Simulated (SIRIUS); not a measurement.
System: Sn, space group I4_1/amd, 2 atoms in the primitive cell.

```cif
data_structure
_symmetry_space_group_name_H-M 'I4_1/amd:1'
_symmetry_Int_Tables_number 141
_cell_length_a 5.8803
_cell_length_b 5.8803
_cell_length_c 3.1986
_cell_angle_alpha 90.000
_cell_angle_beta 90.000
_cell_angle_gamma 90.000
_cell_volume 110.60
loop_
_atom_site_label
_atom_site_type_symbol
_atom_site_symmetry_multiplicity
_atom_site_Wyckoff_symbol
_atom_site_fract_x
_atom_site_fract_y
_atom_site_fract_z
_atom_site_occupancy
Sn1 Sn 4 a 0.00000 0.00000 0.00000 1
```

Level of theory: PBE, all-electron FP-LAPW (ZORA valence), no spin polarisation, no spin-orbit coupling, 9×9×9 k mesh, Fermi-Dirac smearing of 0.05 eV; code SIRIUS 7.12.0.

What does the calculation give for the electronic structure? The path is Γ–X–M–Γ–Z–P–N–Z1–M.

A metal: 4 bands cross the Fermi level along this path. Bands cross the Fermi level on Γ–X, X–M, M–Γ, Γ–Z, Z–P, P–N and Z1–M, and not on N–Z1. At M the nearest levels lie 4.71 eV below and 4.99 eV above the Fermi level.

Spin-orbit coupling is left out, which matters for Sn. The k mesh is thin for a metal, so its Fermi level is uncertain. Bands are joined in order of energy, so crossings between the computed points show as kinks or gaps. In reduced coordinates of the cell that was run, X is (0, 0, 0.5), M is (−0.5, 0.5, 0.5), Z is (0.324, 0.324, −0.324), P is (0.25, 0.25, 0.25), N is (0, 0.5, 0) and Z1 is (−0.324, 0.676, 0.324).

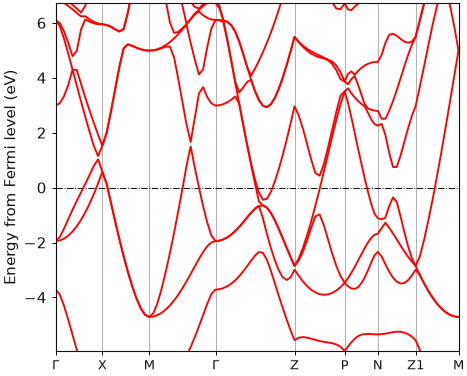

Band structure. Energies are counted from the Fermi level. The path runs straight from each named point to the next.

Cost: the PBE band structure behind this (2 atoms in its input) took 2.1 min (wall time) on one thread of Arm Neoverse N1. The host was shared with other jobs, which can slow a run.
